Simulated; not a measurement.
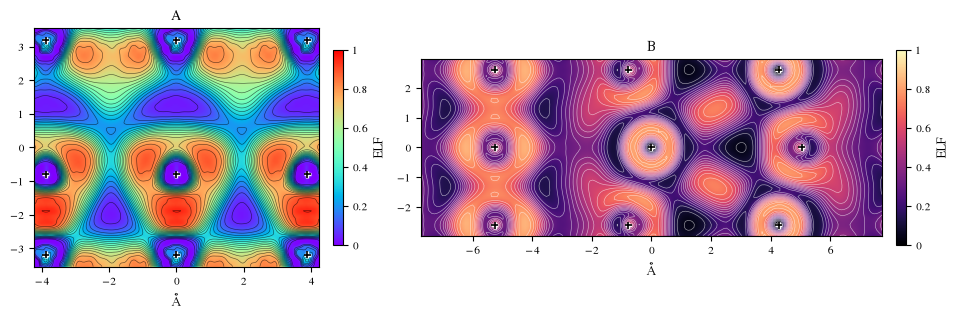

The electron localisation function of 2 systems, each on a plane through atoms (crosses mark nuclei in the plane).

All numbers below come from DFT PBE, scalar-relativistic, plane waves, PAW.

System 1: AlP, the (010) plane of the conventional cell. Space group P6₃mc; a structure from a database of computed crystals, not necessarily the ambient phase.

```cif
data_structure
_symmetry_space_group_name_H-M 'P 1'
_symmetry_Int_Tables_number 1
_cell_length_a 3.8876
_cell_length_b 3.8876
_cell_length_c 6.3808
_cell_angle_alpha 90.000
_cell_angle_beta 90.000
_cell_angle_gamma 120.000
_cell_volume 83.52
loop_
_atom_site_label
_atom_site_type_symbol
_atom_site_fract_x
_atom_site_fract_y
_atom_site_fract_z
_atom_site_occupancy
Al1 Al 0.33333 0.66667 0.00005 1
Al2 Al 0.66667 0.33333 0.50005 1
P1 P 0.33333 0.66667 0.37495 1
P2 P 0.66667 0.33333 0.87495 1
```

System 2: ZrSi$_{2}$, the (101) plane of the conventional cell. Space group Cmcm.

Match each panel to its system.

Answer. Panel A is system 1, AlP: the plane holds Al and P. Al–P (2.39 Å): the ELF peaks at about 0.95 between the atoms, as expected for a covalent bond. Panel B is system 2, ZrSi$_{2}$: the plane holds Zr and Si. Zr–Si (2.72 Å): the ELF peaks at about 0.80 in the valence shell of Si, 0.9 Å from its nucleus, and is about 0.35 at the midpoint.

Of two timed runs behind this (PBE cell relaxation; inputs of 4 to 6 atoms), the shorter needed 10 s of wall time and the longer 3.2 min, on 1 to 2 threads of Arm Neoverse V1. Launch command of the longer: `dft run input.yaml --threads 1 --pin off --max-ram 2560MiB --backend cpu --events-out ev --progress --plain --runs-dir out`. The hosts were shared with other jobs. The program was a development build.
